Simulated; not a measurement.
Given this structure:

```cif
data_structure
_symmetry_space_group_name_H-M 'P 1'
_symmetry_Int_Tables_number 1
_cell_length_a 4.1908
_cell_length_b 4.1908
_cell_length_c 22.0478
_cell_angle_alpha 90.000
_cell_angle_beta 90.000
_cell_angle_gamma 120.000
_cell_volume 335.34
loop_
_atom_site_label
_atom_site_type_symbol
_atom_site_fract_x
_atom_site_fract_y
_atom_site_fract_z
_atom_site_occupancy
K1 K 0.00000 0.00000 0.00000 1
Nd1 Nd 0.66667 0.33333 0.83333 1
S1 S 0.33333 0.66667 0.90262 1
S2 S 0.00000 0.00000 0.76405 1
K2 K 0.66667 0.33333 0.33333 1
Nd2 Nd 0.33333 0.66667 0.16667 1
S3 S 0.00000 0.00000 0.23595 1
S4 S 0.66667 0.33333 0.09738 1
K3 K 0.33333 0.66667 0.66667 1
Nd3 Nd 0.00000 0.00000 0.50000 1
S5 S 0.66667 0.33333 0.56928 1
S6 S 0.33333 0.66667 0.43072 1
```

Q: Interpret the file: composition, symmetry and coordination.

A: The structure is one of KNdS$_{2}$. Space group: R-3m (No. 166). Lattice: rhombohedral (trigonal R). The prototype is α-NaFeO₂ type. It has 12 atoms to the cell (3 K, 3 Nd, 6 S). K is linked to six S in a distorted octahedral arrangement at 3.23 Å. Each Nd atom is coordinated by six S in an octahedral arrangement at 2.86 Å. About every S there are three K and three Nd in a distorted octahedral arrangement (3.23 Å to K, 2.86 Å to Nd). With all bonds counted the structure is a three-dimensional framework. Leaving out the bonds to K, what remains is NdS2 layers parallel to (001).

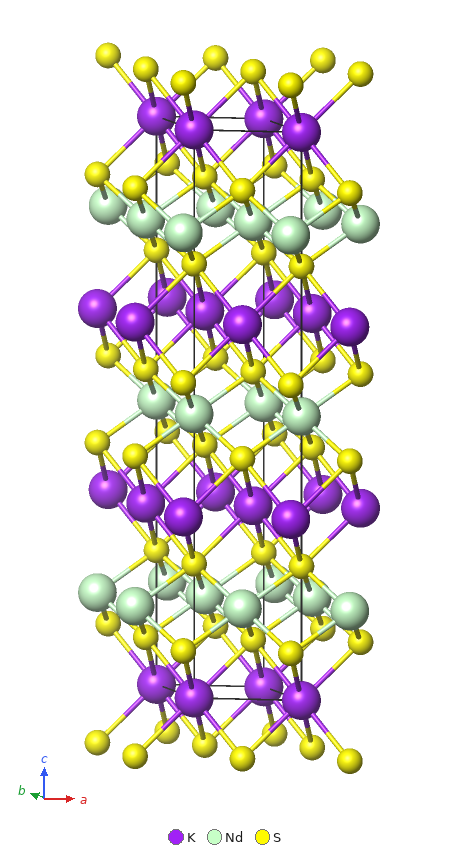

View slightly off an axis, drawn as a ball-and-stick model. The wireframe shows the conventional unit cell. Outside the box, the atoms bonded to those within are drawn. Colours: potassium purple, neodymium light green, sulfur yellow.

The picture shows a measured structure from the Crystallography Open Database, scaled to 102.0 % of the listed volume; the geometry isn't optimised. The program was used for an electronic-structure calculation on it.

Cost: the run behind this (8 atoms in its input) took 7.7 min (wall time) on 2 threads (processor not recorded). The program was a development build.
